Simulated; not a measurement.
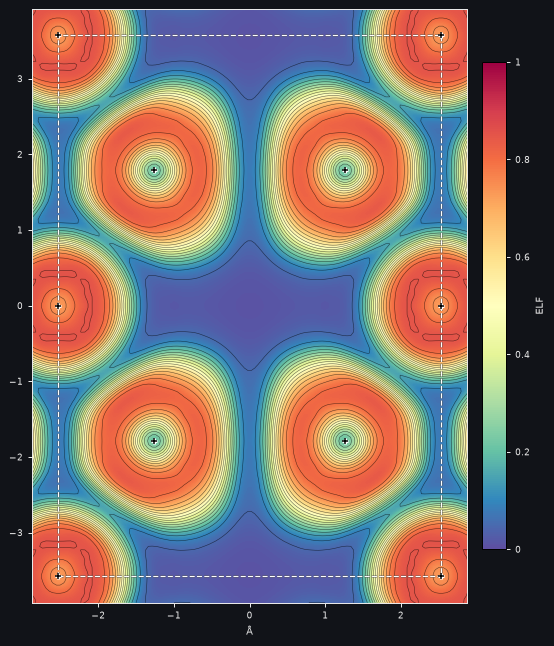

The electron localisation function on a plane through atoms (crosses mark nuclei in the plane).

The calculation used an electronic-structure code, DFT r2SCAN, scalar-relativistic, plane waves, PAW.

Candidates:
A. HfO2, a = 5.06 Å, b = 5.06 Å, c = 5.06 Å, α = 90.00°, β = 90.00°, γ = 90.00°. Space group Fm-3m; a cell that goes back to a database of computed crystals (as listed there, or changed since), not necessarily the ambient phase; started from the database_225 prototype, which need not be the ambient phase.
B. Mo, a = 4.46 Å, b = 4.46 Å, c = 4.46 Å, α = 60.00°, β = 60.00°, γ = 60.00°. Space group Im-3m; a cell that goes back to a database of computed crystals (as listed there, or changed since), not necessarily the ambient phase; computed without spin polarisation.

Which system is this?

Candidate A: HfO2 on the (011) plane of the conventional cell, which holds Hf and O. Hf–O (2.19 Å): the ELF peaks at about 0.85 in the valence shell of O, 0.6 Å from its nucleus, and drops to about 0.15 between the two atoms (no localised pair shows between them).

Timing: of two timed runs behind this (r2SCAN cell relaxation; inputs of 3 to 4 atoms), the shorter needed 7.4 s of wall time and the longer 47 s, on one thread of Arm Neoverse V2. The hosts were shared with other jobs. The program was a development build.
